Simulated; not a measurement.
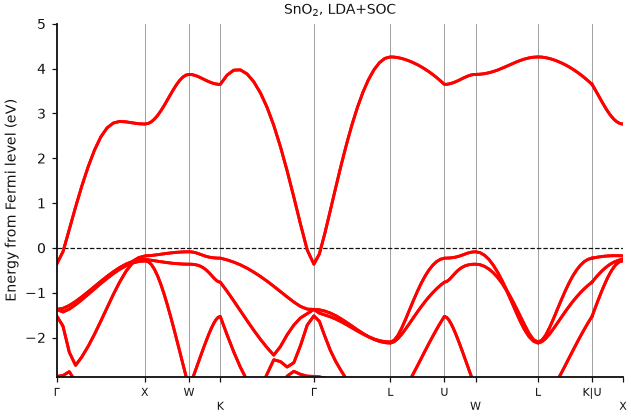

Band structure. Energies are counted from the Fermi level.

What lattice type does the k path imply?

Answer. A face-centred cubic lattice: the path Γ–X–W–K–Γ–L–U–W–L–K|U–X runs through the special points of its Brillouin zone.

The material is fluorite-type SnO₂, space group Fm-3m, 3 atoms in the primitive cell; cubic a = 5.148 Å.

Method: LDA, built-in PAW, spin-orbit coupling, no magnetisation, 7×7×7 k mesh, 420 eV cutoff, Fermi-Dirac smearing of 0.05 eV.

Is there a gap at the Fermi level?

Answer. A metal: 2 spinor bands cross the Fermi level along this path (the two partners of a degenerate pair count as two).

Which levels at L lie nearest to the Fermi level?

Answer. At L the nearest levels lie 2.10 eV below and 4.26 eV above the Fermi level.

What closes the gap that the band count would allow?

Answer. The first band beyond the electron count dips to 0.36 eV below the Fermi level at Γ, under the top of the band before it at W: an overlap of 0.28 eV. The holes that balance these electrons are too few to show here, so the Fermi level is uncertain on this mesh.

The bands overlap only a little at an even electron count, and semilocal functionals can close small gaps, so the real material need not be a metal. The PAW data sets were made with another functional. The k mesh is thin for a metal, so its Fermi level is uncertain. The cell is at −12 GPa in this functional. The usual form of SnO2 is rutile.

Time and hardware: the LDA band structure with spin-orbit coupling behind this (3 atoms in its input) took 16 s of wall time on 2 threads of Arm Neoverse V2, with a peak memory of 0.44 GiB. Command: `dft run input.yaml --threads 2 --pin off --max-ram 5632MiB --backend cpu --events-out ev --progress --plain --runs-dir out`. The host was shared, and the program was a development build.
